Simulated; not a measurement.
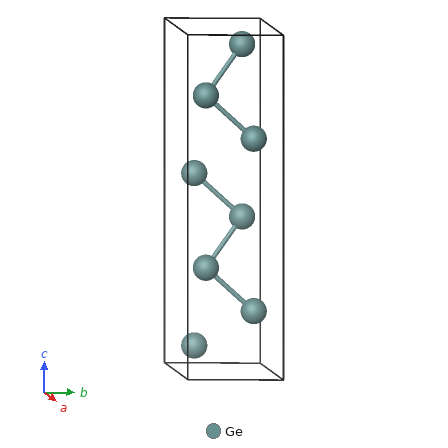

System: Ge, space group I4_1/amd (No. 141). The picture shows the cell.

The given structure:
```xyz
8
Lattice="0.0000 0.0000 -2.7936 -2.5638 -2.5621 -1.3968 -10.2551 10.2484 0.0000" Properties=species:S:1:pos:R:3 pbc="T T T"
Ge  -11.5369    7.6863   -1.7470
Ge   -8.9732    5.1242   -3.1438
Ge   -6.4094    2.5621   -1.7470
Ge   -3.8456    0.0000   -3.1438
Ge   -3.8456    2.5621   -2.4434
Ge   -1.2819    0.0000   -1.0466
Ge   -8.9732    7.6863   -2.4434
Ge   -6.4094    5.1242   -1.0466
```

Method: rigid slide of a crystal across a plane by tilting cell vector c, one fault a cell, unrelaxed, by plane-wave density functional theory with PAW datasets, free energies less that of the undisturbed cell; scalar-relativistic. Level: PBEsol, no spin polarisation.

- wave cutoff: 420 eV
- k mesh: 22×16×4
- occupations: Gaussian
- smearing width: 0.15 eV
- k shift: (0, 0, 0) (mesh steps)
- start: relaxed
- height of the cut: 0 (fraction of cell vector c)
- slip vector: (0, 1) (multiples of cell vectors a and b)

What does the calculation give for the fault energy against slip? The slip takes the values 0.0000, 0.1667, 0.3333, 0.5000, 0.6667.

The highest fault energy among the points, a lower bound to the barrier to rigid slip along this vector, is 6260 mJ/m² at slip 0.5; no local minimum, hence no metastable fault, shows among the points.

```
slip (fraction of the slip vector)  fault energy (mJ/m²)
                            0.0000                   0.0
                            0.1667                 926.7
                            0.3333                3912.3
                            0.5000                6263.4
                            0.6667                3909.9
```

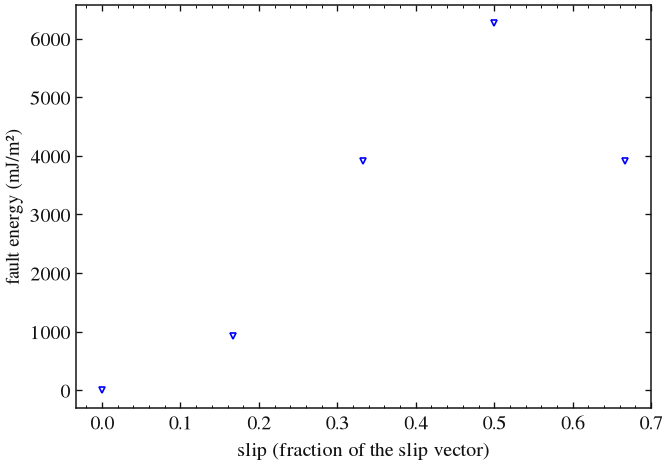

Timing: 5 of the runs behind this (PBEsol single point; inputs of 8 atoms) took 2.4 to 3.7 min of wall time each (median 2.8 min), on 2 threads of Arm Neoverse V2. Launch command: `dft run input.yaml --threads 2 --pin off --max-ram 5120MiB --backend cpu --events-out ev --progress --plain --runs-dir out`. The hosts were shared, and the program was a development build.
